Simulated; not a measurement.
Consider Ni₃Sn₄.

```cif
data_structure
_symmetry_space_group_name_H-M 'P 1'
_symmetry_Int_Tables_number 1
_cell_length_a 12.1156
_cell_length_b 4.0343
_cell_length_c 5.1869
_cell_angle_alpha 90.000
_cell_angle_beta 105.332
_cell_angle_gamma 90.000
_cell_volume 244.50
loop_
_atom_site_label
_atom_site_type_symbol
_atom_site_fract_x
_atom_site_fract_y
_atom_site_fract_z
_atom_site_occupancy
Ni1 Ni 0.00000 0.00000 0.00000 1
Ni2 Ni 0.50000 0.50000 0.00000 1
Ni3 Ni 0.21585 0.00000 0.33587 1
Ni4 Ni 0.71585 0.50000 0.33587 1
Ni5 Ni 0.28415 0.50000 0.66413 1
Ni6 Ni 0.78415 0.00000 0.66413 1
Sn1 Sn 0.17123 0.00000 0.81108 1
Sn2 Sn 0.67123 0.50000 0.81108 1
Sn3 Sn 0.32877 0.50000 0.18892 1
Sn4 Sn 0.82877 0.00000 0.18892 1
Sn5 Sn 0.42752 0.00000 0.68703 1
Sn6 Sn 0.92752 0.50000 0.68703 1
Sn7 Sn 0.07248 0.50000 0.31297 1
Sn8 Sn 0.57248 0.00000 0.31297 1
```

Space group C2/m; computed without spin polarisation.

The calculation used an electronic-structure code, DFT PBEsol, scalar-relativistic, plane waves, PAW.

### What will maps of the valence pseudo-density and electron localisation function show?

Ni–Sn (2.52 Å): ρ at the midpoint is about 0.41 e/Å³; the ELF is about 0.40 at the midpoint.
Ni–Sn (2.66 Å): the density is about 0.32 e/Å³ at the midpoint; the ELF is about 0.40 at the midpoint.

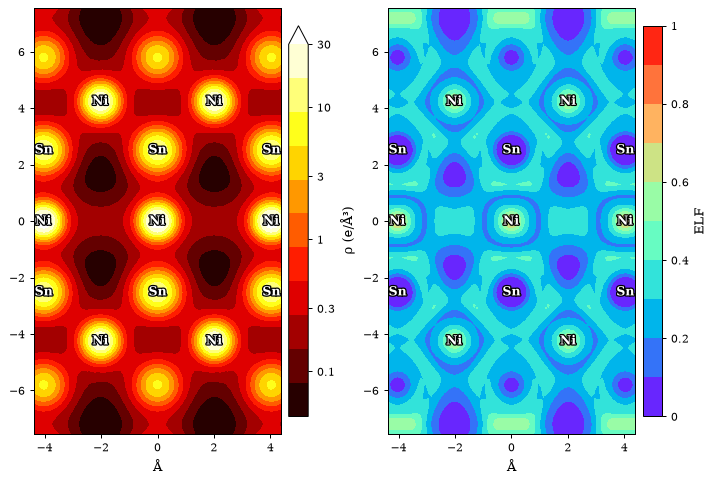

Computed valence pseudo-density and electron localisation function on the (101) plane of the conventional cell, in this order. Atoms just off the plane (Sn, 0.5 Å away) can leave unmarked features too.

The density is the valence pseudo-density of a PAW calculation; it isn't the true density close to the nuclei.

A run of the PBEsol single point behind this (7 atoms in its input) took 84 s (wall time) on 2 threads of Arm Neoverse V2, with a peak memory of 1.3 GiB. Command: `dft run input.yaml --threads 2 --pin off --max-ram 5120MiB --backend cpu --events-out ev --progress --plain --runs-dir out`. The host was shared with other jobs. The program was a development build.
